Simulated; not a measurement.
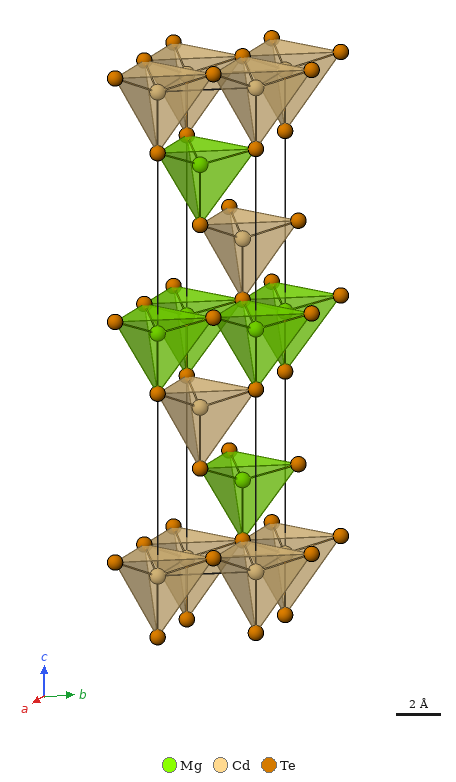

*The structure (polyhedral view of the cell 3 times as large as that of the calculation, set on its symmetry axes, seen slightly off an axis; polyhedra are completed across the faces of the cell).*

MgCdTe₂: band-structure calculation

System: MgCdTe₂ (R3m, 4 atoms in the cell).
Method: DFT, PBE with spin-orbit coupling, plane waves, PAW.

The structure derives from a Materials Project entry. The geometry comes from this level: r2SCAN.

Log
```
basis.fft_grid_basis auto: the FFT boxes are laid along the combinations [[1, 0, -1], [0, 1, -1], [0, 0, 1]] of the cell's own vectors, 4.610, 4.610 and 7.959 Å long. The dense box has 32×32×54 points. Along the cell's own vectors, as sized, it would have 54×54×54, 2.85 times as many. Of the 6 symmetry operations that the crystal satisfies within crystal.symmetry.tolerance (time reversal apart; of a slab, those that keep its plane) the dense box along the cell's own vectors carries 6, and the one as laid loses 4 of those. basis.fft_grid_basis: typed keeps the cell's own vectors: state it where this run's energies or levels are differenced outside the engine with another run's, or held beside a run that keeps those vectors.
scf.n_extra_bands = 10 over 62 filled bands (N_el = 62.0): the run solves 72 bands
Engine: dft, x86_64-unknown-linux-gnu
Pseudopotentials: kind: paw_fr
Pseudopotential: Mg, paw_fr, valence charge 10, recommended cutoff 420 eV (normal), Mg.paw#standard-fr
Pseudopotential: Cd, paw_fr, valence charge 20, recommended cutoff 420 eV (normal), Cd.paw#standard-fr
Pseudopotential: Te, paw_fr, valence charge 16, recommended cutoff 420 eV (normal), Te.paw#standard-fr
Functional definition: PBE
  parameter kappa = 0.804
  parameter beta = 0.06672455060314922
  exchange = pbe_x(kappa = kappa, mu = beta*pi^2/3)
  correlation = pbe_c(beta = beta)
non-collinear run that drives no moment, with spin-orbit: no starting moment large enough to seed its density (crystal.atoms[].spin), no starting occupations that ask for one, no magnetisation constraint and no magnetic field, so the semilocal B_xc is pinned to zero
Crystal: 4 atoms, lattice volume = 138.057 Å³
Basis set: ecut = 420 eV, 2713 PW (Γ), FFT grids on a1−a3, a2−a3, a3, exchange–correlation on 64×64×108 points (8 copies of the dense FFT grid, shifted against one another)
Bands: 72, of which v1, the nominal top of the filled ones, is band 62 counted from 1 (61 counted from 0)
Symmetry: 6 space group operations + 6 with time reversal
Magnetic group: BNS 160.66 (UNI 1296), of the structure as read, at distance tolerance 5.2e-5 Å
k-points: 32 of 216 (time reversal used)
Projection manifold: j_resolved (fully-relativistic pseudo-atomic orbitals)
Non-local potential: Mg, projectors of the file, l = 0: 3, l = 1: 4, l = 2: 2
Non-local potential: Cd, projectors of the file, l = 0: 3, l = 1: 4, l = 2: 4, l = 3: 2
Non-local potential: Te, projectors of the file, l = 0: 2, l = 1: 4, l = 2: 4, l = 3: 4
PAW form: soft (Blöchl's): semilocal exchange-correlation on the pseudo side does not see the compensation charge
PAW one-centre angular grid: Mg, 110 points (default); XC on 96 Gauss nodes
PAW one-centre angular grid: Cd, 590 points (default); XC on 64 Gauss nodes
PAW one-centre angular grid: Te, 590 points (default); XC on 64 Gauss nodes
Initial density: superposition of atomic densities (chi_scale 0.1, normalization cell, long waves kept (reshape's long-wave potential 0.02 eV rms))
Initial wavefunctions: pseudopotential atomic-orbital guess
Functional: x = pbe(κ = 0.804, μ = 0.2195149727645171), c = pbe(β = 0.06672455060314922)
SCF iter   1: F=—  HF=-24149.136411 eV  |F-HF|=—  |Δ(HF+E_count)|=         —  Δρ=2.57e-2  dr2=7.76e-1  dr2_m=0.00e0 (ungated)  ethr=3.10e-3  |M|=0.00e0 ∫|m|=0.00e0 μB  |m|>n=0.0e0 m-floor=0.0e0 τ_xc=0.0e0  β_m=0.30  ⟨swp⟩=9.0  Hψ=9847  notcnv=0  defer=194
preconditioner: auto → Resta (q_TF=auto, 2.388 Å⁻¹)  ε∞=3.5  [insulator: Δε(μ)=0.921 eV  Ē_g=10.275 eV  n_scr=28 (ndim 8)  ℏωp=16.1 eV  f_vac=0.110  ε∞_Penn≈3.5]
spin=Noncollinear: Resta preconditioning applied to the charge; magnetization (m_x, m_y, m_z) channels mix plain (no charge-response kernel on spin).
SCF iter   2: F=—  HF=-24149.024549 eV  |F-HF|=—  |Δ(HF+E_count)|=   1.12e-1  Δρ=1.74e-2  dr2=3.73e-1  dr2_m=0.00e0 (ungated)  ethr=1.25e-3  |M|=0.00e0 ∫|m|=0.00e0 μB  |m|>n=0.0e0 m-floor=0.0e0 τ_xc=0.0e0  β_m=0.59  ⟨swp⟩=2.7  Hψ=2831  notcnv=0  defer=193
SCF iter   3: F=—  HF=-24148.981668 eV  |F-HF|=—  |Δ(HF+E_count)|=   4.29e-2  Δρ=3.40e-3  dr2=2.23e-2  dr2_m=0.00e0 (ungated)  ethr=6.01e-4  |M|=0.00e0 ∫|m|=0.00e0 μB  |m|>n=0.0e0 m-floor=0.0e0 τ_xc=0.0e0  β_m=0.74  ⟨swp⟩=4.8  Hψ=4266  notcnv=0  defer=196
SCF iter   4: F=—  HF=-24148.985875 eV  |F-HF|=—  |Δ(HF+E_count)|=   4.21e-3  Δρ=9.12e-4  dr2=1.78e-3  dr2_m=0.00e0 (ungated)  ethr=3.60e-5  |M|=0.00e0 ∫|m|=0.00e0 μB  |m|>n=0.0e0 m-floor=0.0e0 τ_xc=0.0e0  β_m=0.76  ⟨swp⟩=4.8  Hψ=3708  notcnv=0  defer=194
SCF iter   5: F=—  HF=-24148.986881 eV  |F-HF|=—  |Δ(HF+E_count)|=   1.01e-3  Δρ=3.87e-4  dr2=3.28e-4  dr2_m=0.00e0 (ungated)  ethr=2.87e-6  |M|=0.00e0 ∫|m|=0.00e0 μB  |m|>n=0.0e0 m-floor=0.0e0 τ_xc=0.0e0  β_m=0.88  ⟨swp⟩=3.5  Hψ=3920  notcnv=0  defer=194
SCF iter   6: F=—  HF=-24148.987357 eV  |F-HF|=—  |Δ(HF+E_count)|=   4.77e-4  Δρ=1.46e-4  dr2=3.30e-5  dr2_m=0.00e0 (ungated)  ethr=5.28e-7  |M|=0.00e0 ∫|m|=0.00e0 μB  |m|>n=0.0e0 m-floor=0.0e0 τ_xc=0.0e0  β_m=0.93  ⟨swp⟩=3.0  Hψ=3191  notcnv=0  defer=196
SCF iter   7: F=—  HF=-24148.987479 eV  |F-HF|=—  |Δ(HF+E_count)|=   1.22e-4  Δρ=3.15e-5  dr2=1.94e-6  dr2_m=0.00e0 (ungated)  ethr=5.33e-8  |M|=0.00e0 ∫|m|=0.00e0 μB  |m|>n=0.0e0 m-floor=0.0e0 τ_xc=0.0e0  β_m=0.96  ⟨swp⟩=2.1  Hψ=3346  notcnv=0  defer=194
SCF iter   8: F=—  HF=-24148.987485 eV  |F-HF|=—  |Δ(HF+E_count)|=   6.38e-6  Δρ=1.04e-5  dr2=1.89e-7  dr2_m=0.00e0 (ungated)  ethr=3.13e-9  |M|=0.00e0 ∫|m|=0.00e0 μB  |m|>n=0.0e0 m-floor=0.0e0 τ_xc=0.0e0  β_m=0.97  ⟨swp⟩=2.3  Hψ=4113  notcnv=0  defer=194
SCF iter   9: F=-24148.987486 eV  HF=-24148.987486 eV  |F-HF|=1.42e-8  |Δ(HF+E_count)|=   4.32e-7  Δρ=3.72e-6  dr2=1.87e-8  dr2_m=0.00e0 (ungated)  ethr=1.61e-10  |M|=0.00e0 ∫|m|=0.00e0 μB  |m|>n=0.0e0 m-floor=0.0e0 τ_xc=0.0e0  ⟨swp⟩=18.0  Hψ=14015  notcnv=0
SCF 1 converged in 9 iterations: F = -24148.987486 eV  dr2 = 1.87e-8
  greatest PAW one-centre occupation: 1.000 electrons in one spin orbital (limit 2), on the Cd atom at site 1 (counted from 0), in its partial waves of l = 0
NSCF: frozen V_eff on 8 k-points
SCF converged after 9 iterations
Magnetization: |M| = 0.0000 μB,  M = (+0.0000, +0.0000, +0.0000) μB
Absolute magnetization: 0.0000 μB (∫|m|)
  site 0: m = (+0.0000, +0.0000, +0.0000) μB, |m| = 0.0000 μB  (R = 1.16 Å)
  site 1: m = (+0.0000, +0.0000, +0.0000) μB, |m| = 0.0000 μB  (R = 1.17 Å)
  site 2: m = (+0.0000, +0.0000, +0.0000) μB, |m| = 0.0000 μB  (R = 1.16 Å)
  site 3: m = (+0.0000, +0.0000, +0.0000) μB, |m| = 0.0000 μB  (R = 1.16 Å)
Free energy (F): -24148.987486 eV
Harris-Foulkes:  -24148.987486 eV  (|F-HF|=1.42e-8)
Internal energy: -24148.987486 eV  (E = F + TS)
E sigma→0 (E₀):  -24148.987486 eV
Fermi energy:    6.007748 eV
--- Per-component energies (eV) ---
  E_band       = -1481.406195
  E_kinetic    = 942.041218
  E_local      = -9052.019766  (includes V_loc(G=0)·N_el)
  E_nonlocal   = -491.740946
  E_hartree    = 4458.824057
  E_xc         = -454.345220
  E_vxc        = -467.227414  (∫ρ·V_xc dr)
  E_paw        = -13709.377732  (= ΣΔE_a)
  E_vpaw       = -1330.103751  (= ΣTr[D̂ρ^β])
  E_aug_tail   = -0.000337  (compensation charges beyond the density's cutoff)
  E_ewald      = -5842.368761
  E_smearing   = -0.000000  (= −TS)
  E_closure    = 0.000000  (closes the sum)
  Σ components = -24148.987486   (vs F -24148.987486, Δ=0.00e0)
--- Forces (eV/Å), atoms counted from 1 ---
  atom   1  Mg    -0.00000000     0.00000000     0.00128686
  atom   2  Cd    -0.00000000     0.00000000     0.00052569
  atom   3  Te    -0.00000000     0.00000000    -0.02904120
  atom   4  Te     0.00000000     0.00000000     0.02721948
  max |Σ_I F_I| component: 9.17e-6 eV/Å
--- Stress (GPa, compression-positive) ---
        0.891535       0.000000       0.000000
        0.000000       0.891535      -0.000000
        0.000000       0.000000       0.891963
  P = ⅓ Tr σ = 0.8917 GPa (8.917 kbar)
--- Band table (eV; the first three rows and the last of 32) ---
  k-point 0: bands = ["-96.0636", "-96.0636", "-69.7143", "-69.7143", "-61.1754", "-61.1754", "-55.3549", "-55.3549", "-55.3549", "-55.3549", "-36.6613", "-36.6613", "-36.3741", "-36.3741", "-36.3725", "-36.3725", "-30.7378", "-30.7378", "-30.7148", "-30.7148", "-30.6341", "-30.6341", "-30.6102", "-30.6102", "-29.2794", "-29.2794", "-29.2572", "-29.2572", "-29.2499", "-29.2499", "-29.1733", "-29.1733", "-29.1599", "-29.1599", "-29.1416", "-29.1416", "-4.9134", "-4.9134", "-4.4343", "-4.4343", "-2.5259", "-2.5259", "-2.3942", "-2.3942", "-1.8907", "-1.8907", "-1.7643", "-1.7643", "-1.6888", "-1.6888", "1.9111", "1.9111", "4.6880", "4.6880", "5.1747", "5.1747", "5.2277", "5.2277", "5.9439", "5.9439", "6.0077", "6.0077", "7.0606", "7.0606", "8.3351", "8.3351", "10.5551", "10.5551", "10.7533", "10.7533", "10.7770", "10.7770"]
  k-point 1: bands = ["-96.0636", "-96.0636", "-69.7143", "-69.7143", "-61.1754", "-61.1754", "-55.3549", "-55.3549", "-55.3549", "-55.3549", "-36.6613", "-36.6613", "-36.3741", "-36.3741", "-36.3725", "-36.3725", "-30.7378", "-30.7378", "-30.7147", "-30.7147", "-30.6341", "-30.6340", "-30.6102", "-30.6102", "-29.2794", "-29.2793", "-29.2573", "-29.2573", "-29.2499", "-29.2499", "-29.1732", "-29.1732", "-29.1599", "-29.1599", "-29.1416", "-29.1416", "-4.8164", "-4.8162", "-4.3944", "-4.3846", "-2.5042", "-2.4915", "-2.4369", "-2.3248", "-1.8871", "-1.8418", "-1.7641", "-1.7628", "-1.6873", "-1.6481", "2.0126", "2.1150", "4.0086", "4.1890", "4.3344", "4.3670", "4.8652", "4.8971", "5.2509", "5.2911", "5.6809", "5.6814", "8.2043", "8.2077", "9.1135", "9.1642", "10.2347", "10.2569", "10.6383", "10.6467", "11.1428", "11.1503"]
  k-point 2: bands = ["-96.0636", "-96.0636", "-69.7143", "-69.7143", "-61.1754", "-61.1754", "-55.3549", "-55.3549", "-55.3549", "-55.3549", "-36.6614", "-36.6614", "-36.3741", "-36.3741", "-36.3725", "-36.3725", "-30.7377", "-30.7377", "-30.7147", "-30.7147", "-30.6340", "-30.6340", "-30.6102", "-30.6102", "-29.2792", "-29.2792", "-29.2573", "-29.2573", "-29.2498", "-29.2498", "-29.1732", "-29.1731", "-29.1600", "-29.1600", "-29.1415", "-29.1415", "-4.6063", "-4.6056", "-4.3090", "-4.2971", "-2.4721", "-2.4546", "-2.3833", "-2.2638", "-1.8375", "-1.8151", "-1.7411", "-1.7304", "-1.6192", "-1.5677", "2.0914", "2.3364", "3.0346", "3.0837", "3.2160", "3.5704", "4.5133", "4.5985", "4.6477", "4.7389", "5.0638", "5.0908", "8.8834", "8.8972", "9.2174", "9.2450", "10.0910", "10.1172", "11.1125", "11.3469", "11.4920", "11.5330"]
  k-point 31: bands = ["-96.0636", "-96.0636", "-69.7143", "-69.7143", "-61.1754", "-61.1754", "-55.3549", "-55.3549", "-55.3549", "-55.3549", "-36.6613", "-36.6613", "-36.3741", "-36.3741", "-36.3725", "-36.3725", "-30.7378", "-30.7378", "-30.7147", "-30.7147", "-30.6340", "-30.6340", "-30.6102", "-30.6102", "-29.2794", "-29.2794", "-29.2572", "-29.2572", "-29.2499", "-29.2499", "-29.1732", "-29.1732", "-29.1599", "-29.1599", "-29.1416", "-29.1416", "-4.7527", "-4.7527", "-4.6068", "-4.6068", "-2.5259", "-2.5259", "-2.4262", "-2.4262", "-1.9028", "-1.9028", "-1.7642", "-1.7642", "-1.7387", "-1.7387", "2.9929", "2.9929", "3.6522", "3.6522", "4.8309", "4.8309", "5.3309", "5.3309", "5.3326", "5.3326", "5.8417", "5.8417", "7.9837", "7.9837", "8.7077", "8.7077", "11.0065", "11.0065", "11.0636", "11.0636", "11.0965", "11.0965"]
```

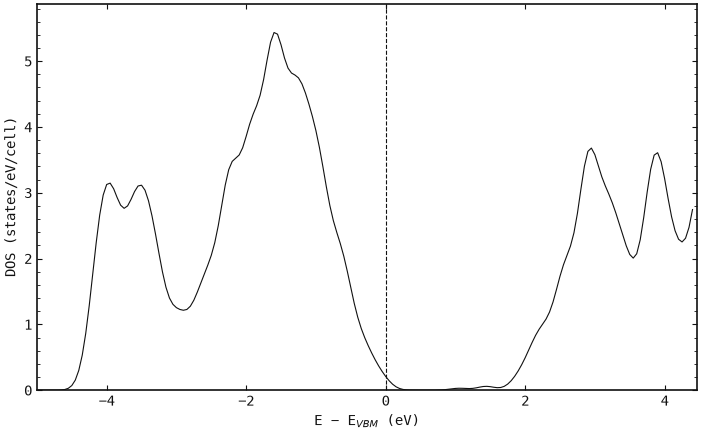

*Density of states (the curve is built from the levels of the k mesh with Gaussians 0.3 eV wide, which also blur the band edges), with energies from the valence-band top.*

There is a gap of 1.05 eV on the k-point mesh. Small ripples come from the finite k-point mesh.

This output came from the following input.

The input
```yaml
crystal:
  lattice:
    - [2.3051075301, 1.330854453, 7.5003920021]
    - [-2.3051075301, 1.330854453, 7.5003920021]
    - [0.0, -2.661708906, 7.5003920021]
  atoms:
    - { symbol: Mg, position: [0.500835452, 0.500835452, 0.500835452] }
    - { symbol: Cd, position: [0.9994967285, 0.9994967285, 0.9994967285] }
    - { symbol: Te, position: [0.8733057962, 0.8733057962, 0.8733057962] }
    - { symbol: Te, position: [0.3763630234, 0.3763630234, 0.3763630234] }
kpoints:
  mp_grid: { grid: [6, 6, 6] }
  band_path:
    path:
      - [0.0, 0.0, 0.0]
      - [-0.5, -0.5, -0.5]
      - [-0.5, -0.1876561593, -0.8123438407]
      - [-0.1876561593, 0.1876561593, -0.5]
      - [0.0, 0.0, -0.5]
      - [0.0, 0.3438280797, -0.3438280797]
      - [-0.3438280797, 0.0, -0.6561719203]
      - [-0.5, 0.0, -0.5]
    npoints: 1
hamiltonian:
  xc: pbe
scf:
  occupations: { method: fixed }
  n_extra_bands: 10
magnetization:
  noncollinear: true
  spin_orbit: true
output:
  forces: true
  stress: true
  eigenvalues: true
```

Run as:
```bash
dft run input.yaml --threads 2 --pin off --max-ram 2211MiB --backend cpu --events-out ev --progress --plain --runs-dir out
```

Key numbers

- outcome: converged
- space group (tolerance 0.01 Å): R3m (160)
- electrons treated: 62
- free energy: −24148.9875 eV
- Fermi energy: 6.008 eV
- gap on the k-point mesh: 1.05 eV
- net moment of the cell: 0.00 μB
- integrated absolute moment: 0.00 μB
- pressure: 0.89 GPa
- largest force (length of the vector): 0.029 eV/Å
- hardware: 2 threads of Intel Xeon @ 2.50GHz (Skylake/Cascade Lake), 64 GiB of memory available, shared host
- wall time: 53 s (CPU time 1.7 min)
- peak memory: 1.2 GiB
